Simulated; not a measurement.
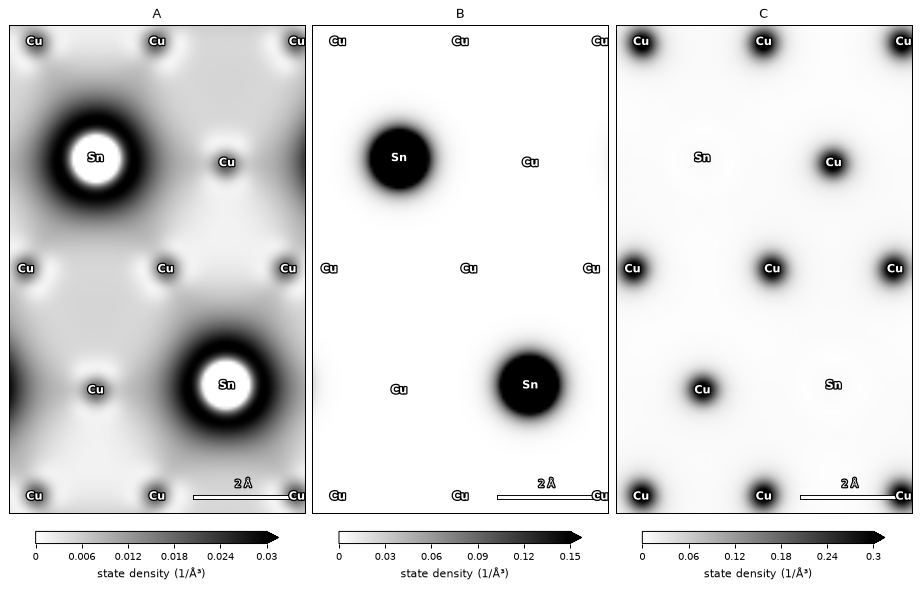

Cu3Sn: densities of the states in three energy windows, on the (001) plane of the conventional cell.

Space group P6_3/mmc. The cell comes from a database of computed structures, not from a measurement.

These are results of DFT r2SCAN, scalar-relativistic, plane waves, PAW, not measurements.

Core electrons are frozen (PAW), so the fields are smoothed inside the atomic spheres.

Match the panels to the energy ranges (zero at the Fermi level): −22.39 to −22.26 eV, −12.0 to −8.0 eV and −8.0 to −4.0 eV.

Answer. Panel A: −12.0 to −8.0 eV, the lower third of the occupied valence band, mainly Sn 5s (50 %), Cu 4s (30 %) and Sn 5p (10 %).
Panel B: −22.39 to −22.26 eV, a separate group of bands (semicore or deep states), mainly Sn 4d (over 95 %).
Panel C: −8.0 to −4.0 eV, the middle third of the occupied valence band, mainly Cu 3d (70 %), Sn 5p (15 %) and Cu 4s (10 %).
The characters are Löwdin shares on a minimal set of atomic orbitals. At the bottom of an sp band the diffuse p orbitals of such a set take a share of s-like charge between the atoms, so the p share there is overstated.

Time and hardware: of two timed runs behind this (inputs of 8 atoms), the shorter took 83 s of wall time and the longer 2.3 min, on 2 threads of Arm Neoverse N1. Launch command: `dft run input.yaml --threads 2 --pin off --max-ram 4096MiB --backend cpu --events-out ev --progress --plain --runs-dir out`. The hosts were shared with other jobs. The program was a development build.
